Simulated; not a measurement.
**Geometry relaxation of W (part 3 of 3)**

W (slab, 16 atoms in the cell); DFT PBE+D3(BJ), scalar-relativistic, plane waves, PAW, no spin polarisation; cutoff 420 eV, 6×6×1 k-mesh, Gaussian smearing of 0.1 eV. The structure derives from an entry of the Crystallography Open Database. The input holds or restrains some coordinates.

Geometry of the input (Å; fractional positions):
```
5.4724  0.0000  0.0000
-1.8241  5.1594  0.0000
0.0000  0.0000  23.7023
W  0.2500  0.2500  0.3586
W  0.2500  0.7500  0.3586
W  0.7500  0.2500  0.3586
W  0.7500  0.7500  0.3586
W  0.5000  0.5000  0.4529
W  0.5000  0.0000  0.4529
W  -0.0000  0.5000  0.4529
W  0.0000  0.0000  0.4529
W  0.7500  0.7500  0.5471
W  0.7500  0.2500  0.5471
W  0.2500  0.7500  0.5471
W  0.2500  0.2500  0.5471
W  0.0000  0.0000  0.6414
W  -0.0000  0.5000  0.6414
W  0.5000  0.0000  0.6414
W  0.5000  0.5000  0.6414
```

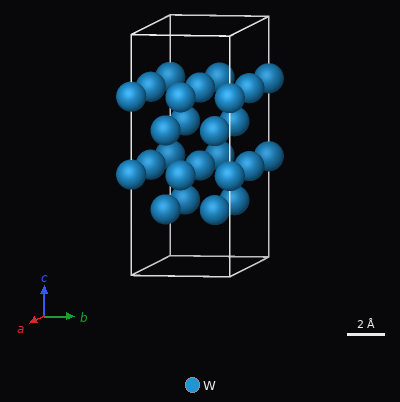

**Figure 1.** The geometry at step 5 of the log (spheres-only view of the cell of the calculation, with the vacuum cut short, seen slightly off an axis).

Key numbers:

| quantity | value |
| --- | --- |
| outcome | converged under the restraints of the input |
| electrons treated | 224 |
| free energy | −166153.6609 eV |
| work function, top face | 4.82 eV |
| work function, bottom face | 4.90 eV |
| Fermi energy | 5.646 eV |
| gap on the k-point mesh | none (metallic) |
| final volume | 669.22 Å³ |
| work function (upper face) | 4.82 eV |
| largest force (length of the vector) at the end, held atoms and coordinates included | 0.503 eV/Å |
| hardware | 4 threads of Intel Xeon (Sapphire Rapids), 64 GiB of memory available, shared host |
| wall time | 100 s (CPU time 6.4 min) |
| peak memory | 2.3 GiB |

Remarks:

Spin–orbit coupling is left out, which matters for W.
